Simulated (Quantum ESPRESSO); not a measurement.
## Energy of BaTiO3 along an even scaling of the cell

System: BaTiO3 (R3m, 5 atoms in the cell).
Method: Kohn-Sham DFT of a periodic cell, PBE, GBRV 1.5 PBE, no spin polarisation (Quantum ESPRESSO 7.5).

The 7 runs differ only in the geometry, by an even scaling of the cell at fixed fractional positions. The structure derives from an entry of the Crystallography Open Database.

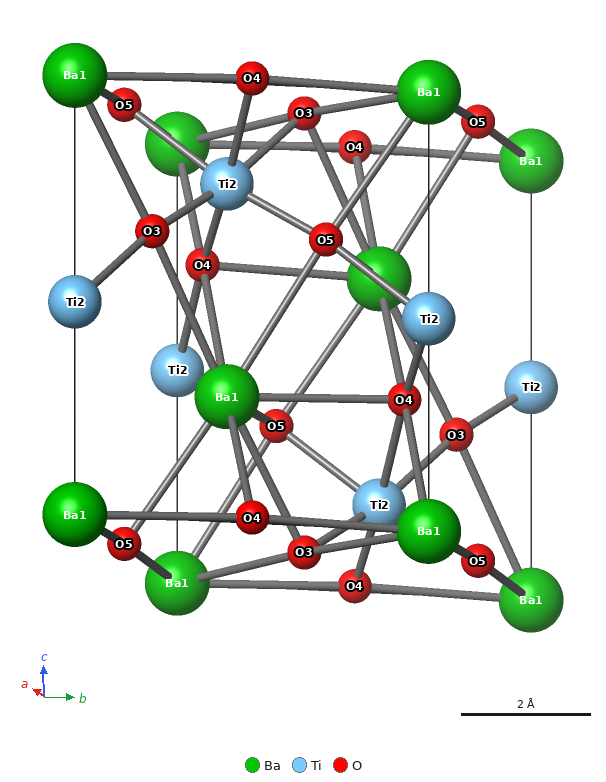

Figure 1. The structure of run 4 (ball-and-stick view of the cell 3 times as large as that of the calculation, set on its symmetry axes, seen at an oblique angle; atoms are numbered from 1 in the order of the input).

## Input of run 4
```
&CONTROL
  calculation = 'scf'
  prefix = 'pwscf'
  outdir = './tmp'
  pseudo_dir = './pseudo'
  tprnfor = .true.
  tstress = .true.
  disk_io = 'low'
/
&SYSTEM
  ibrav = 0
  celldm(1) = 8
  nat = 5
  ntyp = 3
  ecutwfc = 45
  ecutrho = 360
  nbnd = 28
  occupations = 'smearing'
  smearing = 'fd'
  degauss = 0.00367493
/
&ELECTRONS
  conv_thr = 1d-09
  electron_maxstep = 120
  mixing_beta = 0.5
/
ATOMIC_SPECIES
Ba   137.3270 ba_pbe_v1.uspp.F.UPF
Ti    47.8670 ti_pbe_v1.4.uspp.F.UPF
O     15.9990 o_pbe_v1.2.uspp.F.UPF
CELL_PARAMETERS alat
  0.6678685679735   0.3855940974892   0.5476410939078
 -0.6678685679735   0.3855940974892   0.5476410939078
  0.0000000000000  -0.7711881950020   0.5476410939078
ATOMIC_POSITIONS crystal
Ba     0.0000000000    0.0000000000    0.0000000000
Ti     0.4845000000    0.4845000000    0.4845000000
O      0.5086000000    0.0175000000    0.5086000000
O      0.0175000000    0.5086000000    0.5086000000
O      0.5086000000    0.5086000000    0.0175000000
K_POINTS automatic
7 7 7 0 0 0
```

## File bands.in of run 4
```
&CONTROL
  calculation = 'bands'
  prefix = 'pwscf'
  outdir = './tmp'
  pseudo_dir = './pseudo'
  disk_io = 'low'
  verbosity = 'high'
/
&SYSTEM
  ibrav = 0
  celldm(1) = 8
  nat = 5
  ntyp = 3
  ecutwfc = 45
  ecutrho = 360
  nbnd = 28
  occupations = 'smearing'
  smearing = 'fd'
  degauss = 0.00367493
/
&ELECTRONS
  conv_thr = 1d-08
  electron_maxstep = 120
  mixing_beta = 0.5
  diago_full_acc = .true.
  startingwfc = 'random'
/
ATOMIC_SPECIES
Ba   137.3270 ba_pbe_v1.uspp.F.UPF
Ti    47.8670 ti_pbe_v1.4.uspp.F.UPF
O     15.9990 o_pbe_v1.2.uspp.F.UPF
CELL_PARAMETERS alat
  0.6678685679735   0.3855940974892   0.5476410939078
 -0.6678685679735   0.3855940974892   0.5476410939078
  0.0000000000000  -0.7711881950020   0.5476410939078
ATOMIC_POSITIONS crystal
Ba     0.0000000000    0.0000000000    0.0000000000
Ti     0.4845000000    0.4845000000    0.4845000000
O      0.5086000000    0.0175000000    0.5086000000
O      0.0175000000    0.5086000000    0.5086000000
O      0.5086000000    0.5086000000    0.0175000000
K_POINTS crystal
60
 0.0000000000  0.0000000000  0.0000000000 1
 0.0714285714  0.0000000000  0.0000000000 1
 0.1428571429  0.0000000000  0.0000000000 1
 0.2142857143  0.0000000000  0.0000000000 1
 0.2857142857  0.0000000000  0.0000000000 1
 0.3571428571  0.0000000000  0.0000000000 1
 0.4285714286  0.0000000000  0.0000000000 1
 0.5000000000  0.0000000000  0.0000000000 1
 0.5000000000  0.0497171212 -0.0497171212 1
 0.5000000000  0.0994342425 -0.0994342425 1
 0.5000000000  0.1491513637 -0.1491513637 1
 0.5000000000  0.1988684849 -0.1988684849 1
 0.5000000000  0.2485856061 -0.2485856061 1
 0.5000000000  0.2983027274 -0.2983027274 1
 0.5000000000  0.3480198486 -0.3480198486 1
 0.5000000000  0.3977369698 -0.3977369698 1
 0.5000000000  0.4474540911 -0.4474540911 1
 0.5000000000  0.4971712123 -0.4971712123 1
 0.5028287877  0.5000000000  0.4971712123 1
 0.5000000000  0.5000000000  0.5000000000 1
 0.4583333333  0.4583333333  0.4583333333 1
 0.4166666667  0.4166666667  0.4166666667 1
 0.3750000000  0.3750000000  0.3750000000 1
 0.3333333333  0.3333333333  0.3333333333 1
 0.2916666667  0.2916666667  0.2916666667 1
 0.2500000000  0.2500000000  0.2500000000 1
 0.2083333333  0.2083333333  0.2083333333 1
 0.1666666667  0.1666666667  0.1666666667 1
 0.1250000000  0.1250000000  0.1250000000 1
 0.0833333333  0.0833333333  0.0833333333 1
 0.0416666667  0.0416666667  0.0416666667 1
 0.0000000000  0.0000000000  0.0000000000 1
 0.0498585606  0.0000000000 -0.0498585606 1
 0.0997171212  0.0000000000 -0.0997171212 1
 0.1495756818  0.0000000000 -0.1495756818 1
 0.1994342425  0.0000000000 -0.1994342425 1
 0.2492928031  0.0000000000 -0.2492928031 1
 0.2991513637  0.0000000000 -0.2991513637 1
 0.3490099243  0.0000000000 -0.3490099243 1
 0.3988684849  0.0000000000 -0.3988684849 1
 0.4487270455  0.0000000000 -0.4487270455 1
 0.4985856061  0.0000000000 -0.4985856061 1
 0.5014143939  0.4985856061  0.0000000000 1
 0.5000000000  0.5000000000  0.0000000000 1
 0.5002357323  0.5002357323  0.0828618687 1
 0.5004714646  0.5004714646  0.1657237374 1
 0.5007071969  0.5007071969  0.2485856061 1
 0.5009429292  0.5009429292  0.3314474749 1
 0.5011786615  0.5011786615  0.4143093436 1
 0.5014143939  0.5014143939  0.4971712123 1
 0.5000000000  0.5000000000  0.5000000000 1
 0.5000000000  0.0000000000  0.0000000000 1
 0.5003535985  0.0623232008  0.0623232008 1
 0.5007071969  0.1246464015  0.1246464015 1
 0.5010607954  0.1869696023  0.1869696023 1
 0.5014143939  0.2492928031  0.2492928031 1
 0.5017679923  0.3116160038  0.3116160038 1
 0.5021215908  0.3739392046  0.3739392046 1
 0.5024751893  0.4362624054  0.4362624054 1
 0.5028287877  0.4985856061  0.4985856061 1
```

Command:
```bash
OMP_NUM_THREADS=1 mpirun -n 2 pw.x -nk 2 -in pw.in > pw.out
OMP_NUM_THREADS=1 mpirun -n 2 pw.x -nk 2 -in bands.in > bands.out
```

Lattice vectors (Å) and fractional positions of run 4:
```
   2.827367    1.632381    2.318393
  -2.827367    1.632381    2.318393
   0.000000   -3.264762    2.318393
Ba  0.000000  0.000000  0.000000
Ti  0.484500  0.484500  0.484500
O   0.508600  0.017500  0.508600
O   0.017500  0.508600  0.508600
O   0.508600  0.508600  0.017500
```

Run 3 has the same physical settings and fractional positions; its lattice vectors (Å) are:
```
   2.808390    1.621425    2.302833
  -2.808390    1.621425    2.302833
   0.000000   -3.242850    2.302833
```

## Results, with one run withheld

| run | volume per atom (Å³) | free energy per atom, from the lowest run given (meV) | pressure (GPa) | gap on the mesh (eV) |
| --- | --- | --- | --- | --- |
| 1 | 12.070 | 68.03 | 19.06 | 2.65 |
| 2 | 12.327 | 41.19 | 14.25 | 2.59 |
| 3 | 12.583 | ? | ? | ? |
| 4 | 12.840 | 8.74 | 6.05 | 2.48 |
| 5 | 13.097 | 1.71 | 2.56 | 2.43 |
| 6 | 13.354 | 0.00 | −0.58 | 2.38 |
| 7 | 13.611 | 3.06 | −3.41 | 2.32 |

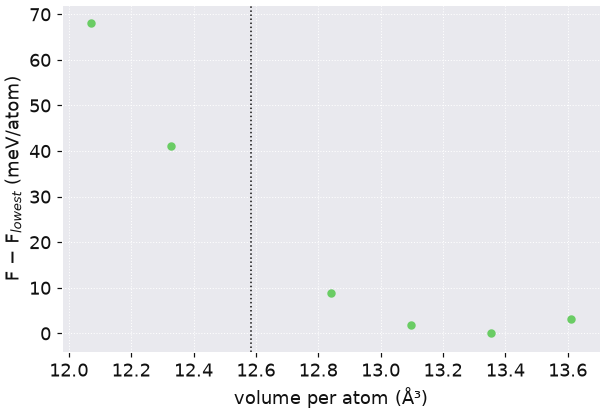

Figure 2. Free energy per atom of the runs given; the dotted line marks run 3.

Fit the runs given and predict run 3.

A cubic polynomial in V^(−2/3) (the Birch–Murnaghan form), fitted to the 6 runs given, misses them by at most 0.01 meV per atom. With x = V^(−2/3) − 0.18215 Å⁻², it reads F = 7.875 + 3859.6 x + 4.7117e+05 x² + 5.9356e+05 x³ (meV per atom). At run 3 it gives 21.72 meV per atom, and the run itself gives 21.67. The slope of the fit gives a pressure −dF/dV of 10.06 GPa there, and the run prints 9.93 GPa. The two needn't agree exactly: the fit is approximate, and the printed stress is taken on a finite basis. The fit has its minimum at 13.313 Å³ per atom, where V d²F/dV² gives 157 GPa. Cell shape and fractional positions are held, so this is the stiffness under even scaling; the relaxed bulk modulus wasn't computed. The gap on the mesh goes, without turning, from 2.65 eV in run 1 to 2.32 eV in run 7; run 3 has 2.54 eV. These are gaps of this functional on this mesh, which can miss the band edges; they aren't the measured gap.

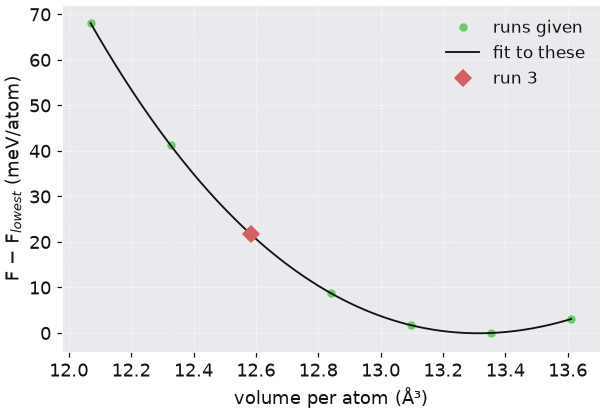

Figure 3. The fit and the withheld run.

## Some lines of the output (run 3)
```
[...]
     total energy              =    -286.81122881 Ry
     total energy              =    -286.71960944 Ry
     total energy              =    -287.11663991 Ry
     total energy              =    -287.11712644 Ry
     total energy              =    -287.12047190 Ry
     total energy              =    -287.12084425 Ry
     total energy              =    -287.12085542 Ry
     total energy              =    -287.12085625 Ry
     total energy              =    -287.12085624 Ry
     the Fermi energy is    11.6401 ev
!    total energy              =    -287.12085627 Ry
     The total energy is F=E-TS. E is the sum of the following terms:
     Computing stress (Cartesian axis) and pressure
          total   stress  (Ry/bohr**3)                   (kbar)     P=       99.31
```

Notes on the run: negative rho.

Wall times with 5 atoms in the input: PBE single point (6 runs), 31 to 55 s each; PBE band structure, 70 s. They ran on 2 MPI ranks of Intel Xeon Platinum 8259CL (Skylake/Cascade Lake). The times give a sense of scale, and aren't a controlled comparison. The hosts were shared with other jobs, which can slow a run.
